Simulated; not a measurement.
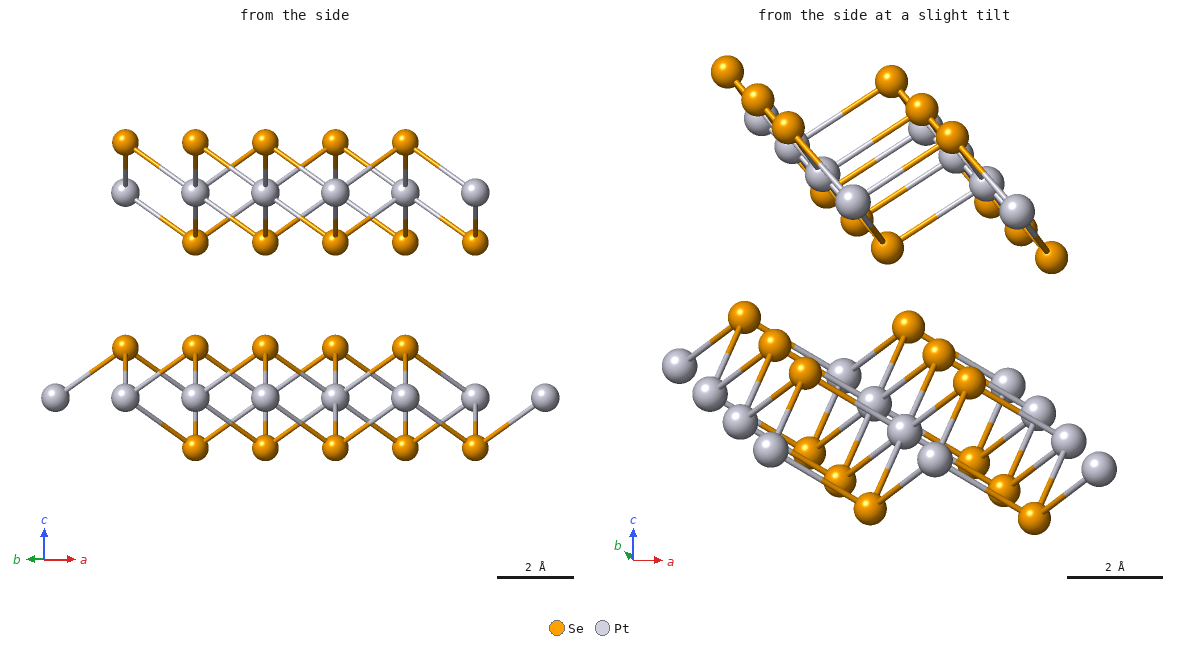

A ball-and-stick picture of a periodic slab, seen from the side and from the side at a slight tilt. The surface normal points up in side views; the vacuum is left out. 2×3 cells are drawn in the plane, with atoms at the edges repeated.

The cell holds 2 Pt, 4 Se.

> How is each face terminated?

The top face ends in Se, the bottom face in Se. The two faces are alike.

> Read the thickness off the scale bar.

About 8 Å from the lowest to the highest atom.

> What layers make up the slab, from top to bottom?

Six planes: Se / Pt / Se / Se / Pt / Se.

The initial geometry was a structure as deposited in the Crystallography Open Database, from which a slab or single sheet was cut. The atoms were relaxed in a fixed cell with the program, DFT PBE+D3(BJ), scalar-relativistic, plane waves, PAW.

The PBE+D3(BJ) relaxation behind this (6 atoms in its input) took 14 min of wall time on 2 threads of Arm Neoverse N1, with a peak memory of 1.3 GiB. The host was shared with other jobs. The program was a development build.
